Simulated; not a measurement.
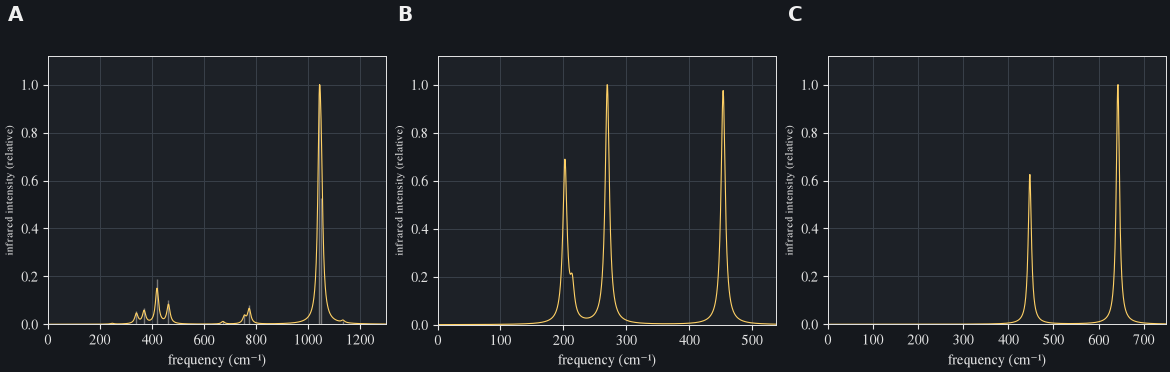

Each panel shows the infrared spectrum of the zone-centre phonons for one of these solids: HfO₂, P4_2/mnm (No. 136), 12.5 Å³/atom; NaH, P6_3/mmc (No. 194), 16.3 Å³/atom; SiO₂, P3_221 (No. 154), 12.9 Å³/atom.

How it was computed, with an electronic-structure code: perturbation theory at the zone centre of a relaxed insulator, optical modes (intensities summed over a level), dielectric tensors and Born charges, a negative frequency is imaginary, spin-unpolarised plane waves. Level: PBEsol.

Which panel belongs to which solid?

A is SiO₂ (strongest line at 1044.1, highest clear line at 1051.5 cm⁻¹); B is HfO₂ (strongest line at 269.9, highest clear line at 454.1 cm⁻¹); C is NaH (strongest line at 642.9, highest clear line at 642.9 cm⁻¹).

For HfO₂, limits of the calculation: response not fully shown to be converged on the k mesh.

For NaH, limits of the calculation: response not fully shown to be converged on the k mesh; structure snapped to symmetry.

Run times: 3 timed runs behind this (PBEsol phonon) took 13 s to 2 min of wall time each, on 2 to 4 threads of various AMD EPYC, Arm Neoverse and Intel Xeon processors. The hosts were shared, and the program was a development build.
